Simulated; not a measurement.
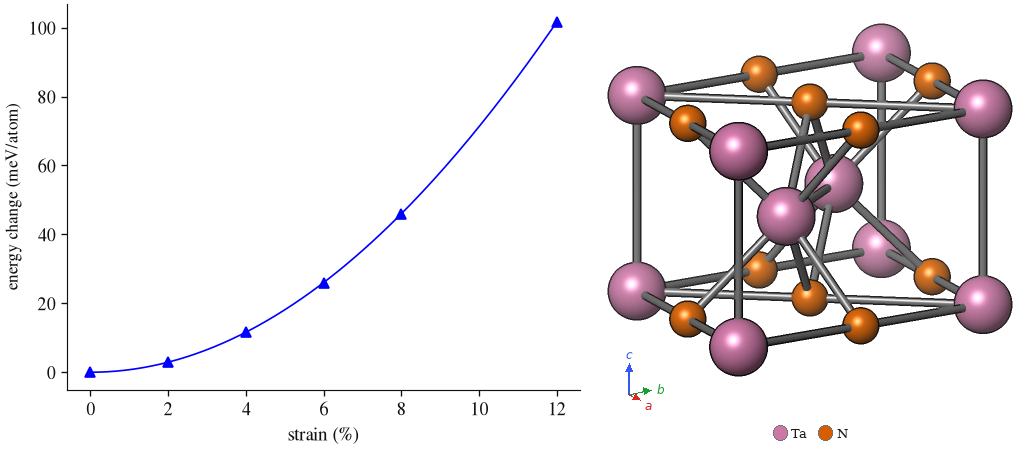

The picture above shows the energy change against strain for TaN, space group P6/mmm (No. 191). The cell is drawn beside the plot.

Cell as given: a = 5.205 Å, b = 5.205 Å, c = 2.904 Å, α = 90.00°, β = 90.00°, γ = 120.00°; 6 atoms.

Computed with an electronic-structure code: energy, stress and cell of a relaxed crystal along a series of strains, atoms and what the cell freedom names relaxed within the symmetry; plane waves with PAW datasets, Γ-centred k mesh; energies extrapolated to zero smearing. Level: PBEsol, no spin polarisation.

- wave cutoff: 420 eV
- k mesh: 12×12×12
- occupations: Gaussian
- smearing width: 0.1 eV
- strain kind: shear ca
- cell freedom: cell held, c moved along a by strain times its height

Read off the course of the energy change.

It rises from 0 meV/atom at strain 0 % to 102 meV/atom at 12 %.

Is there a gap?

No, the levels on the k mesh show a metal at every point.

Wall times with 6 atoms in the input: PBEsol single point, 14 s; PBEsol relaxation (5 runs), 98 s to 3.6 min each. They ran on one thread of Arm Neoverse V1. Each time covers all that its run computed. The hosts were shared, and the program was a development build.
